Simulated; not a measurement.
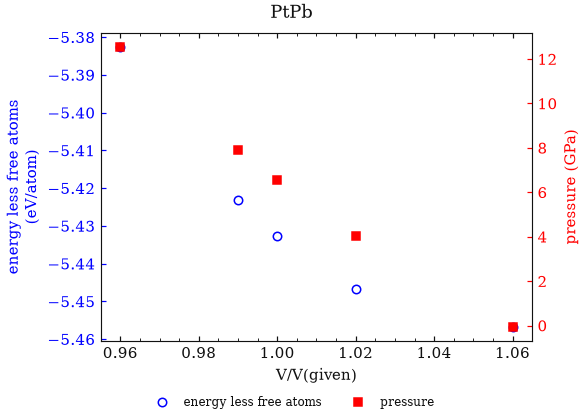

Plotted: energy less free atoms and pressure against V/V(given) for PtPb, space group P6_3/mmc (No. 194).

Structure:
```xyz
4
Lattice="4.2500 0.0000 0.0000 -2.1250 3.6806 0.0000 0.0000 0.0000 5.4560" Properties=species:S:1:pos:R:3 pbc="T T T"
Pt    0.0000    2.4537    1.3640
Pt    2.1250    1.2269    4.0920
Pb    0.0000    0.0000    0.0000
Pb    0.0000    0.0000    2.7280
```

How it was computed, with an electronic-structure code: periodic Kohn-Sham DFT of a crystal at fixed atoms, scaled to the stated factor times the given cell; pressure positive in compression, energy less spherical unpolarised free atoms. Level: LDA, no spin-orbit coupling.

| setting | value |
| --- | --- |
| method | all-electron LAPW |
| relativity | scalar |
| k mesh | 10×10×7 |
| occupations | Fermi–Dirac |
| smearing width | 0.05 eV |
| basis error target | 0.5 (meV/atom) |
| nucleus | Gaussian |

V(given) is 21.34 Å³/atom.

**Read off the course of the energy less free atoms.**

It falls from −5.3825 eV/atom at V/V(given) 0.96 to −5.4568 eV/atom at 1.06.

**Read off the course of the pressure.**

It falls from 12.6 GPa at V/V(given) 0.96 to −0.1 GPa at 1.06.

Note: no spin-orbit coupling on heavy atoms; the atomic fractions, and in a volume scan the shape, are frozen while scaling, which makes layered, chain and framework solids too stiff.

The computed values:

```tsv
V/V(given)	energy less free atoms (eV/atom)	pressure (GPa)
0.96	-5.3825	12.6
0.99	-5.4231	7.9
1.00	-5.4327	6.5
1.02	-5.4467	4.0
1.06	-5.4568	-0.1
```

Cost: 5 timed runs behind this (inputs of 4 atoms) took 3.4 to 6.8 min of wall time each (median 3.5 min), on one thread of Arm Neoverse V1 or Arm Neoverse V2. Launch command: `dft run input.yaml --threads 1 --pin off --max-ram 4096MiB --backend cpu --events-out ev --progress --plain --runs-dir out`. The hosts were shared, so the times are rough. The program was a development build.
